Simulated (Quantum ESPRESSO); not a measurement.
## A series of single points on Gd

System: Gd (Im-3m, 1 atom in the cell).
Method: Kohn-Sham DFT of a periodic cell, LDA, SSSP 1.3 efficiency PBE, spin-polarised (Quantum ESPRESSO 7.5).

The 7 runs differ only in the geometry, by an even scaling of the cell at fixed fractional positions. The structure derives from an entry of the Crystallography Open Database.

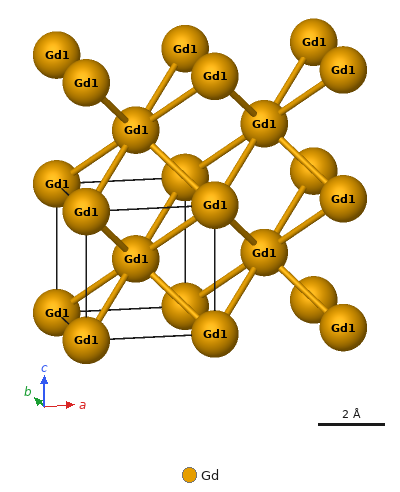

Figure 1. The structure of run 4 (ball-and-stick view of the cell 2 times as large as that of the calculation, set on its symmetry axes, repeated 2 × 1 × 2, seen slightly off an axis; atoms are numbered from 1 in the order of the input).

**Input of run 4**
```
&CONTROL
  calculation = 'scf'
  prefix = 'pwscf'
  outdir = './tmp'
  pseudo_dir = './pseudo'
  tprnfor = .true.
  tstress = .true.
  disk_io = 'low'
/
&SYSTEM
  ibrav = 0
  nat = 1
  ntyp = 1
  ecutwfc = 55
  ecutrho = 440
  nbnd = 18
  input_dft = 'pz'
  occupations = 'smearing'
  smearing = 'fd'
  degauss = 0.00367493
  nspin = 2
  starting_magnetization(1) = 0.3889
/
&ELECTRONS
  conv_thr = 2d-10
  electron_maxstep = 120
  mixing_beta = 0.3
/
ATOMIC_SPECIES
Gd   157.2500 Gd.paw.z_18.atompaw.wentzcovitch.v1.2.upf
CELL_PARAMETERS angstrom
  -2.0250000000    2.0250000000    2.0250000000
   2.0250000000   -2.0250000000    2.0250000000
   2.0250000000    2.0250000000   -2.0250000000
ATOMIC_POSITIONS angstrom
Gd     0.0000000000    0.0000000000    0.0000000000
K_POINTS automatic
9 9 9 0 0 0
```

**File bands.in of run 4**
```
&CONTROL
  calculation = 'bands'
  prefix = 'pwscf'
  outdir = './tmp'
  pseudo_dir = './pseudo'
  disk_io = 'low'
  verbosity = 'high'
/
&SYSTEM
  ibrav = 0
  nat = 1
  ntyp = 1
  ecutwfc = 55
  ecutrho = 440
  nbnd = 18
  input_dft = 'pz'
  occupations = 'smearing'
  smearing = 'fd'
  degauss = 0.00367493
  nspin = 2
  starting_magnetization(1) = 0.3889
/
&ELECTRONS
  conv_thr = 1d-08
  electron_maxstep = 120
  mixing_beta = 0.3
  diago_full_acc = .true.
/
ATOMIC_SPECIES
Gd   157.2500 Gd.paw.z_18.atompaw.wentzcovitch.v1.2.upf
CELL_PARAMETERS angstrom
  -2.0250000000    2.0250000000    2.0250000000
   2.0250000000   -2.0250000000    2.0250000000
   2.0250000000    2.0250000000   -2.0250000000
ATOMIC_POSITIONS angstrom
Gd     0.0000000000    0.0000000000    0.0000000000
K_POINTS crystal
60
 0.0000000000  0.0000000000  0.0000000000 1
 0.0416666667 -0.0416666667  0.0416666667 1
 0.0833333333 -0.0833333333  0.0833333333 1
 0.1250000000 -0.1250000000  0.1250000000 1
 0.1666666667 -0.1666666667  0.1666666667 1
 0.2083333333 -0.2083333333  0.2083333333 1
 0.2500000000 -0.2500000000  0.2500000000 1
 0.2916666667 -0.2916666667  0.2916666667 1
 0.3333333333 -0.3333333333  0.3333333333 1
 0.3750000000 -0.3750000000  0.3750000000 1
 0.4166666667 -0.4166666667  0.4166666667 1
 0.4583333333 -0.4583333333  0.4583333333 1
 0.5000000000 -0.5000000000  0.5000000000 1
 0.4375000000 -0.4375000000  0.5000000000 1
 0.3750000000 -0.3750000000  0.5000000000 1
 0.3125000000 -0.3125000000  0.5000000000 1
 0.2500000000 -0.2500000000  0.5000000000 1
 0.1875000000 -0.1875000000  0.5000000000 1
 0.1250000000 -0.1250000000  0.5000000000 1
 0.0625000000 -0.0625000000  0.5000000000 1
 0.0000000000  0.0000000000  0.5000000000 1
 0.0000000000  0.0000000000  0.4444444444 1
 0.0000000000  0.0000000000  0.3888888889 1
 0.0000000000  0.0000000000  0.3333333333 1
 0.0000000000  0.0000000000  0.2777777778 1
 0.0000000000  0.0000000000  0.2222222222 1
 0.0000000000  0.0000000000  0.1666666667 1
 0.0000000000  0.0000000000  0.1111111111 1
 0.0000000000  0.0000000000  0.0555555556 1
 0.0000000000  0.0000000000  0.0000000000 1
 0.0227272727  0.0227272727  0.0227272727 1
 0.0454545455  0.0454545455  0.0454545455 1
 0.0681818182  0.0681818182  0.0681818182 1
 0.0909090909  0.0909090909  0.0909090909 1
 0.1136363636  0.1136363636  0.1136363636 1
 0.1363636364  0.1363636364  0.1363636364 1
 0.1590909091  0.1590909091  0.1590909091 1
 0.1818181818  0.1818181818  0.1818181818 1
 0.2045454545  0.2045454545  0.2045454545 1
 0.2272727273  0.2272727273  0.2272727273 1
 0.2500000000  0.2500000000  0.2500000000 1
 0.2708333333  0.1875000000  0.2708333333 1
 0.2916666667  0.1250000000  0.2916666667 1
 0.3125000000  0.0625000000  0.3125000000 1
 0.3333333333  0.0000000000  0.3333333333 1
 0.3541666667 -0.0625000000  0.3541666667 1
 0.3750000000 -0.1250000000  0.3750000000 1
 0.3958333333 -0.1875000000  0.3958333333 1
 0.4166666667 -0.2500000000  0.4166666667 1
 0.4375000000 -0.3125000000  0.4375000000 1
 0.4583333333 -0.3750000000  0.4583333333 1
 0.4791666667 -0.4375000000  0.4791666667 1
 0.5000000000 -0.5000000000  0.5000000000 1
 0.2500000000  0.2500000000  0.2500000000 1
 0.2083333333  0.2083333333  0.2916666667 1
 0.1666666667  0.1666666667  0.3333333333 1
 0.1250000000  0.1250000000  0.3750000000 1
 0.0833333333  0.0833333333  0.4166666667 1
 0.0416666667  0.0416666667  0.4583333333 1
 0.0000000000  0.0000000000  0.5000000000 1
```

Command:
```bash
OMP_NUM_THREADS=1 pw.x -in pw.in > pw.out
OMP_NUM_THREADS=1 pw.x -in bands.in > bands.out
```

Run 2 has the same physical settings and fractional positions; its lattice vectors (Å) are:
```
  -1.997632    1.997632    1.997632
   1.997632   -1.997632    1.997632
   1.997632    1.997632   -1.997632
```

**Results, with one run withheld**

```tsv
run	volume per atom (Å³)	free energy per atom, from the lowest run given (meV)	pressure (GPa)
1	31.222	0.00	−2.48
2	31.886	?	?
3	32.551	25.78	−3.75
4	33.215	42.31	−4.34
5	33.879	61.02	−4.83
6	34.544	81.61	−5.22
7	35.208	103.83	−5.60
```

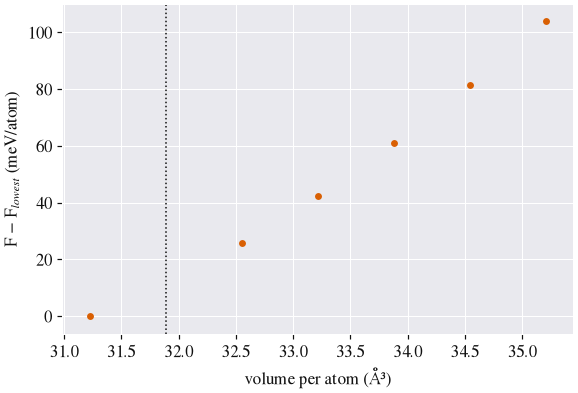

Figure 2. Free energy per atom of the runs given; the dotted line marks run 2.

Fit the runs given and predict run 2.

A cubic polynomial in V^(−2/3) (the Birch–Murnaghan form), fitted to the 6 runs given, misses them by at most 0.02 meV per atom. With x = V^(−2/3) − 0.09643 Å⁻², it reads F = 47.2 − 14259 x + 8.0985e+05 x² + 4.0643e+05 x³ (meV per atom). At run 2 it gives 11.55 meV per atom, and the run itself gives 11.56. The slope of the fit gives a pressure −dF/dV of −3.12 GPa there, and the run prints −3.19 GPa. The two needn't agree exactly: the fit is approximate, and the printed stress carries an error of its own. The fit has no minimum inside this range.

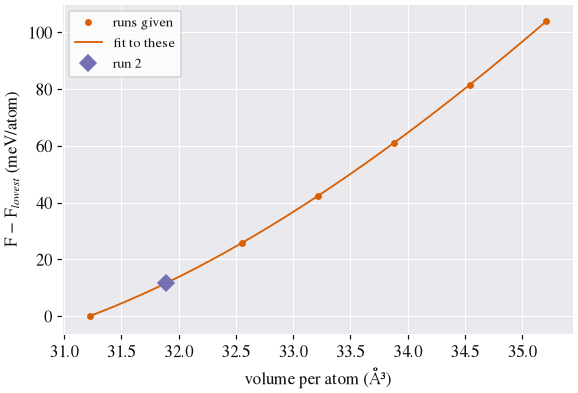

Figure 3. The fit and the withheld run.

**Some lines of the output (run 2)**
```
[...]
     total energy              =    -668.97882200 Ry
     total energy              =    -668.97881771 Ry
     total energy              =    -668.97879778 Ry
     total energy              =    -668.97881199 Ry
     total energy              =    -668.97881176 Ry
     total energy              =    -668.97881255 Ry
     total energy              =    -668.97881238 Ry
     total energy              =    -668.97881251 Ry
     total energy              =    -668.97881252 Ry
     the Fermi energy is    12.4992 ev
!    total energy              =    -668.97881252 Ry
     The total energy is F=E-TS. E is the sum of the following terms:
     Computing stress (Cartesian axis) and pressure
          total   stress  (Ry/bohr**3)                   (kbar)     P=      -31.89
```

Notes: Also noted for this run: potentials made for another functional. Points of doubt noted for this run: potentials made for another functional.

Wall time of the runs: LDA single point (6 runs), 72 s to 2.3 min each; LDA band structure, 2 min. They ran on one thread of Arm Neoverse V1. This isn't a like-for-like benchmark. The hosts were shared, so the times are rough.
